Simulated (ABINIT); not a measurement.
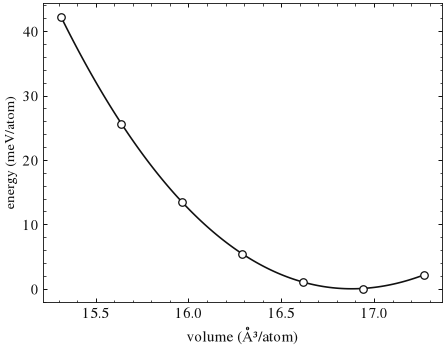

The figure shows the energy against volume for BeSe, space group F-43m (No. 216).

Starting cell:
```cif
data_structure
_symmetry_space_group_name_H-M 'P 1'
_symmetry_Int_Tables_number 1
_cell_length_a 3.5850
_cell_length_b 3.5850
_cell_length_c 3.5850
_cell_angle_alpha 60.000
_cell_angle_beta 60.000
_cell_angle_gamma 60.000
_cell_volume 32.58
loop_
_atom_site_label
_atom_site_type_symbol
_atom_site_fract_x
_atom_site_fract_y
_atom_site_fract_z
_atom_site_occupancy
Se1 Se 0.75000 0.75000 0.75000 1
Be1 Be 0.00000 0.00000 0.00000 1
```

Computed with ABINIT 10.8.3: plane-wave DFT, no spin polarisation; energies at scaled volumes of the given cell, shape and fractions fixed, counted from the fit's minimum, third-order Birch-Murnaghan fit. Level: PBEsol.

| setting | value |
| --- | --- |
| k mesh | 9×9×9 |
| occupations | Fermi–Dirac |
| smearing width | 0.05 eV |
| potentials | JTH PAW PBE v2.0 |
| wave cutoff | 517 eV |
| program settings | ecut fine grid 1034.03 eV |

From this curve and the settings, what does the calculation give for the pressure at the same points?

The pressure falls from 9.29 GPa at volume 15.31 Å³/atom to −1.80 GPa at 17.27 Å³/atom, and changes sign near 16.87 Å³/atom.

```
volume (Å³/atom)  pressure (GPa)
           15.31            9.29
           15.64            6.97
           15.96            4.87
           16.29            2.97
           16.62            1.24
           16.94           -0.34
           17.27           -1.80
```

Caveats: pressures at fixed basis lie under the slope of the energies.

The PBEsol equation of state behind this (2 atoms in its input) took 49 s (wall time) on one thread of Intel Xeon 6975P-C (Granite Rapids). Launch command: `abinit run.abi > log 2>&1`. The host was shared with other jobs, which can slow a run.
